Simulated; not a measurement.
MoSe₂ (P6_3/mmc, No. 194): the geometry relaxed (final pressure about 20 GPa) with DFT, PAW plane waves, r2scan.

Space group P6_3/mmc (No. 194). a = 3.157 Å, b = 3.157 Å, c = 11.792 Å, α = 90.00°, β = 90.00°, γ = 120.00°
```
atom  site  symmetry       x       y       z
  Se    4f       3m.  0.3333  0.6667  0.1087
  Mo    2d      -6m2  0.3333  0.6667  0.7500
```

Q: What will an iDPC-like image along [210] show? Simulated as the projected potential of neutral atoms (B = 0.8 Å²) blurred by a 0.73 Å probe, the thin-sample limit of integrated differential phase contrast. The display is stretched by a gamma of 0.65; percentages refer to the linear signal.

A: The columns repeat on a rectangular net of 1.58 × 5.90 Å (plane group p2mm). The brightest columns hold 1 Mo per repeat; in falling brightness follow 1 Se (about 75 %). Brightness is counted from the darkest point of the image. The shortest distance between visible columns is 1.58 Å in projection. Along the beam the structure repeats every 5.47 Å (by the cell; the image doesn't show it).

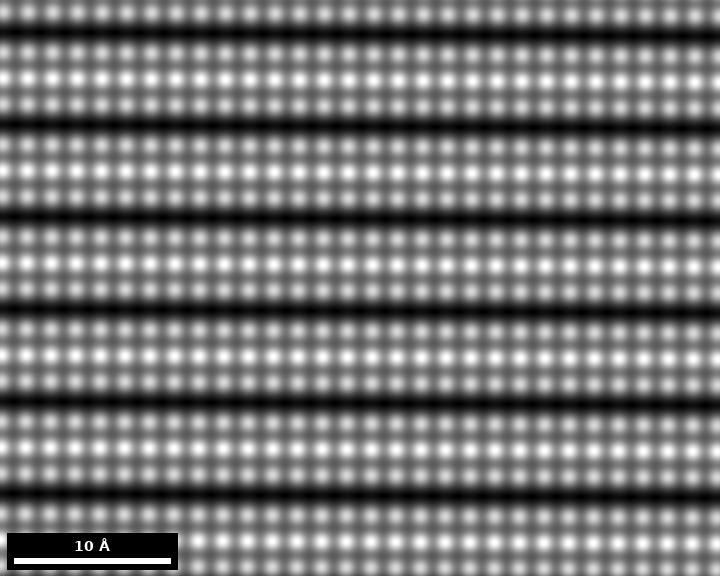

The simulated image.

The run behind this (6 atoms in its input) took 1.8 min of wall time on 2 threads of Arm Neoverse V1. Launch command: `dft run input.yaml --threads 2 --pin off --max-ram 3584MiB --backend cpu --events-out ev --progress --plain --runs-dir out`. The host was shared, and the program was a development build.
